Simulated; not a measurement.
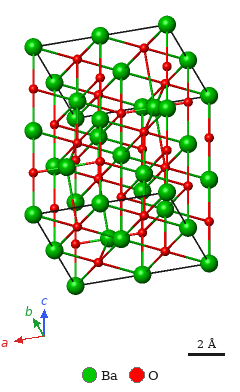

This is the input geometry for a relaxation of a defect cell of composition Ba7O8 (cell charge −2) (started half-way along a vacancy jump, in the symmetry of that start). A ball-and-stick model of the conventional cell (2 times the calculation's cell), seen from a free direction. Lengths and directions refer to the drawn axes.

Computed with DFT PBE, scalar-relativistic, plane waves, PAW.

The input:
```yaml
crystal:
  lattice:
    - [0.0, 5.573326482, -5.573326482]
    - [5.573326482, 5.573326482, 0.0]
    - [5.573326482, 0.0, -5.573326482]
  atoms:
    - { symbol: Ba, position: [0.0, 0.25, 0.5] }
    - { symbol: Ba, position: [0.5, 0.0, 0.5] }
    - { symbol: Ba, position: [0.5, 0.5, 0.5] }
    - { symbol: Ba, position: [0.0, 0.0, 1.0] }
    - { symbol: Ba, position: [0.0, 0.5, 1.0] }
    - { symbol: Ba, position: [0.5, 0.0, 1.0] }
    - { symbol: Ba, position: [0.5, 0.5, 1.0] }
    - { symbol: O, position: [0.25, 0.75, 0.25] }
    - { symbol: O, position: [0.25, 0.25, 0.25] }
    - { symbol: O, position: [0.75, 0.75, 0.25] }
    - { symbol: O, position: [0.75, 0.25, 0.25] }
    - { symbol: O, position: [0.25, 0.75, 0.75] }
    - { symbol: O, position: [0.25, 0.25, 0.75] }
    - { symbol: O, position: [0.75, 0.75, 0.75] }
    - { symbol: O, position: [0.75, 0.25, 0.75] }
total_charge: -2
basis:
  ecutwfc: 420
kpoints:
  mp_grid: { grid: [4, 4, 4] }
hamiltonian:
  xc: pbe
scf:
  occupations: { method: gaussian, width: 0.05 }
output:
  forces: true
  stress: true
  eigenvalues: true
  write_density: true
  write_potential: true
  elf: true
  volumetric_format: npy
relax:
  adjacent_minimum: "off"
  f_tol: 0.02
  max_steps: 60
  escape_saddle: false
```

Launched with:
```bash
dft run input.yaml --threads 4 --pin off --max-ram 9216MiB --backend cpu --events-out ev --progress --plain --runs-dir out
```

### Predict the outcome.

The energy falls by 4.647 eV per cell of the calculation in 5 accepted moves (6 points after the start). The largest force component goes from 5.8 to 0.02 eV/Å. 1 step only repeated the SCF at the same geometry. The largest moves, 0.40 Å, are those of O9 and O15. O15 goes along +a. By element the largest moves are O 0.40 Å, Ba 0.35 Å. The lattice vectors keep their values. Among the contacts that change: Ba1–O15 1.970 → 2.373 Å, Ba1–Ba2 3.413 → 3.760 Å, Ba2–O9 2.787 → 3.126 Å, Ba2–O14 2.787 → 2.479 Å. Bond angles that change, for instance: O10–Ba3–O13 180.0° → 163.1°, Ba3–O8–Ba4 180.0° → 165.5°, Ba6–O15–Ba7 90.0° → 102.4°. The run took 89 s on 4 threads of Arm Neoverse V1, with other jobs on the host, peak memory 1.1 GiB.

Step by step:

| step | E − E(0), meV/atom | largest force component, eV/Å | note |
| --- | --- | --- | --- |
| 0 | 0.00 | 5.8070 |  |
| 1 | -204.66 | 2.2348 |  |
| 2 | -297.25 | 0.6413 |  |
| 3 | -308.97 | 0.1883 |  |
| 4 | -309.44 | 0.0966 |  |
| 5 | -309.83 | 0.0198 |  |
| 6 | -309.83 | 0.0197 | same geometry, SCF repeated |

The end point in the same view:

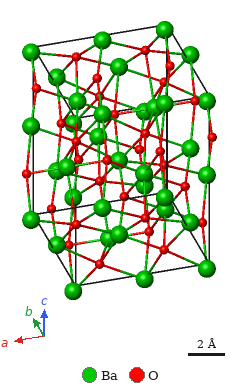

Limits of the set-up: the periodic images lie only 7.9 Å apart, so the values are limited by the cell's size; the cell is charged, on a uniform background, and energies carry no finite-size correction.
